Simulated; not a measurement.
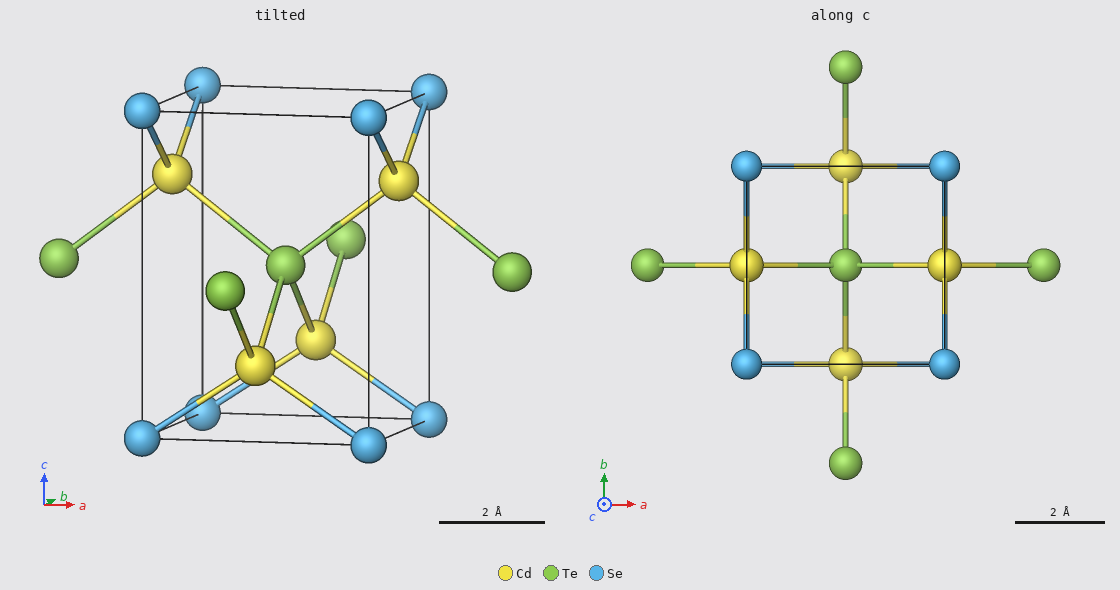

This ball-and-stick model is shown slightly off an axis and along the c axis. The frame is the conventional unit cell; atoms at its boundary are shown with their periodic copies. Some neighbours outside the box are added. Cell: a = 4.50 Å, b = 4.50 Å, c = 6.32 Å, α = 90.00°, β = 90.00°, γ = 90.00°.

The cell started as a structure listed in the Materials Project. Earlier steps of the study may have refined or changed the cell and positions. A calculation with the program used it as input.

State composition, symmetry and coordination.

The solid is Cd2TeSe. Its lattice is primitive tetragonal, its space group P-4m2 (No. 115). Counting shared atoms by their share gives 2 Cd, 1 Te, 1 Se, or 4 atoms. Around each Cd lie two Te and two Se in a tetrahedral arrangement (about 2.8 Å to Te, 2.7 Å to Se). Each Te atom is coordinated by four Cd in a tetrahedral arrangement at about 2.8 Å. The Se atoms are each bonded to four Cd in a tetrahedral arrangement at about 2.7 Å. The bonds build a three-dimensional framework.

Setup: DFT r2SCAN, scalar-relativistic, plane waves, PAW; plane waves up to 500 eV, a 6×6×4 k-point mesh, Gaussian smearing of 0.02 eV, no spin polarisation.

Metal or not?

A semiconductor at this level, with a gap of 0.92 eV, direct.

Predict the Bader charges.

Cd +0.72 e; Te -0.62 e; Se -0.82 e.

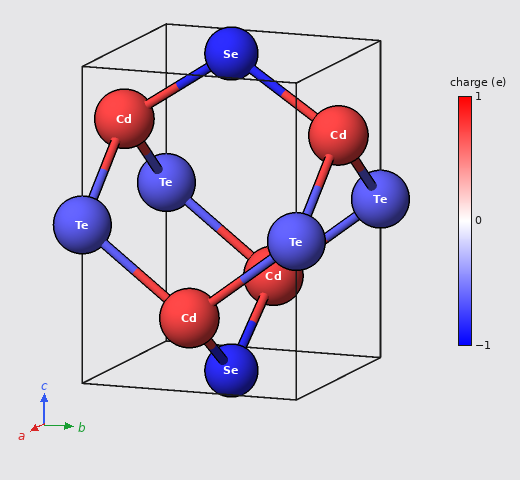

The atoms coloured by those charges. The run's cell of 4 atoms is drawn, so axes and origin can differ from the first picture.

Can this geometry be taken as optimised?

Yes. All forces vanish to within 0.01 eV/Å. The pressure is 0.0 GPa, close to zero.

Time and hardware: the r2SCAN single point behind this (4 atoms in its input) took 6.3 min of wall time on one thread of Arm Neoverse N1, with a peak memory of 0.98 GiB. The command was `dft run input.yaml --threads 1 --pin off --max-ram 2560MiB --backend cpu --events-out ev --progress --plain --runs-dir out`. The host was shared, and the program was a development build.
